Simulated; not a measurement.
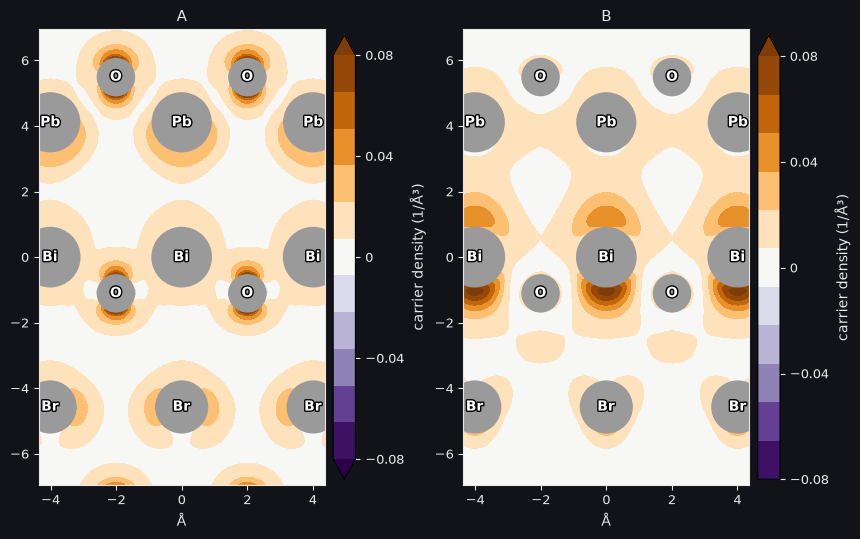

BiPbBrO2, doped once with holes and once with electrons (0.5 e in the calculation's cell of 5 atoms, uniform background, atoms fixed). Each panel shows the carrier's density (positive where it sits) on the (100) plane of the conventional cell; grey discs cover the cores. Cores are masked to 0.9 Å (Bi), 0.9 Å (Pb), 0.8 Å (Br) and 0.6 Å (O). This is very heavy doping.

Space group I4mm; not relaxed (largest force 0.7 eV/Å); the calculation finds a residual pressure of about −6 GPa at this fixed cell. The cell comes from a database of computed structures, not from a measurement.

All numbers below come from DFT LDA, scalar-relativistic, plane waves, PAW.

**Which panel shows the hole and which the electron?**

A is the hole: outside the cores it is densest at the edge of the masked core of O; it divides as Br about 35 %, O about 25 %, Pb about 25 % and Bi about 15 %. B is the electron: outside the cores it is densest 1.0 Å from a bismuth nucleus; it divides as Bi about 35 %, Br about 25 %, Pb about 20 % and O about 15 %. Shares are sums over atomic cells sized by the Bader volumes, which fill 20 % (Bi), 20 % (Pb), 30 % (Br) and 25 % (O) of the cell, so only an excess over these marks a preference; they are shares of the net change, screening included, and the band-edge orbitals themselves can be more concentrated.

Run times: 45 s (hole) and 44 s (electron), on 2 threads of Arm Neoverse N1, on a shared host.
